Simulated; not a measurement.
H3CBr

Space group Cmc2_1. The cell comes from a database of computed structures, not from a measurement.

```yaml
crystal:
  lattice:
    - [6.99290, 0.00000, 0.00000]
    - [0.00000, -5.57157, 0.00000]
    - [0.00000, 0.00000, -8.08227]
  atoms:
    - { symbol: H, position: [0.00000, 0.55871, 0.13700] }
    - { symbol: H, position: [0.50000, 0.05871, 0.13700] }
    - { symbol: H, position: [0.00000, 0.44129, 0.63700] }
    - { symbol: H, position: [0.50000, 0.94129, 0.63700] }
    - { symbol: H, position: [0.37053, 0.86060, 0.00098] }
    - { symbol: H, position: [0.87053, 0.36060, 0.00098] }
    - { symbol: H, position: [0.12947, 0.36060, 0.00098] }
    - { symbol: H, position: [0.62947, 0.86060, 0.00098] }
    - { symbol: H, position: [0.12947, 0.63940, 0.50098] }
    - { symbol: H, position: [0.62947, 0.13940, 0.50098] }
    - { symbol: H, position: [0.37053, 0.13940, 0.50098] }
    - { symbol: H, position: [0.87053, 0.63940, 0.50098] }
    - { symbol: C, position: [0.00000, 0.38516, 0.07475] }
    - { symbol: C, position: [0.50000, 0.88516, 0.07475] }
    - { symbol: C, position: [0.00000, 0.61484, 0.57475] }
    - { symbol: C, position: [0.50000, 0.11484, 0.57475] }
    - { symbol: Br, position: [0.00000, 0.13613, 0.24659] }
    - { symbol: Br, position: [0.50000, 0.63613, 0.24659] }
    - { symbol: Br, position: [0.00000, 0.86387, 0.74660] }
    - { symbol: Br, position: [0.50000, 0.36387, 0.74660] }
```

Method: DFT PBE, scalar-relativistic, plane waves, PAW.

**Predict the deformation density (crystal less neutral atoms): where will charge gather?**

C–H (1.09 Å): Δρ is +0.64 e/Å³ at the midpoint (inside or at the edge of a masked core, so read it with care).
- Br–C (1.96 Å): Δρ is +0.13 e/Å³ at the midpoint, with a peak of 0.15 e/Å³ 0.9 Å from C: covalent bond charge.
- Over the whole cell, outside the masked cores, the largest gain lies at the edge of the masked cores of H and C, and the largest loss lies at the edge of the masked core of C.
- The rearranged charge, half the integral of |Δρ|, is about 0.20 e an atom.

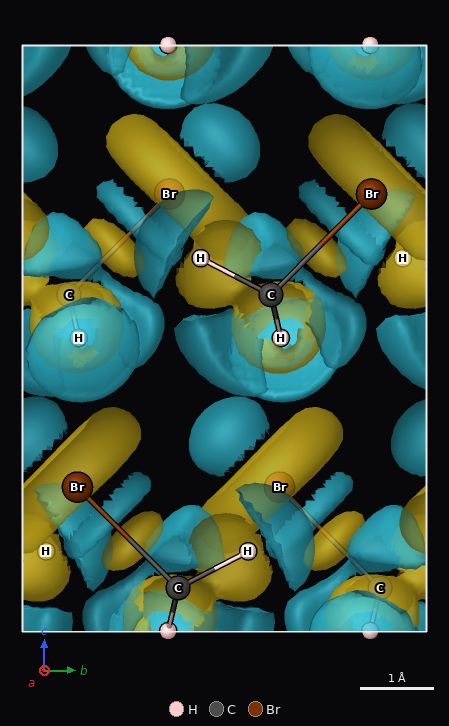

Computed deformation density: yellow surfaces at +0.03 and cyan ones at −0.03 e/Å³, in the conventional cell seen along the a axis (the regions close to the nuclei are left out).

Cores are masked to 0.4 Å (H), 0.6 Å (C) and 0.8 Å (Br).

Core electrons are frozen (PAW), so the fields are smoothed inside the atomic spheres.

The run took 110 s on 2 threads of Arm Neoverse N1 (shared host), peak memory 0.48 GiB.
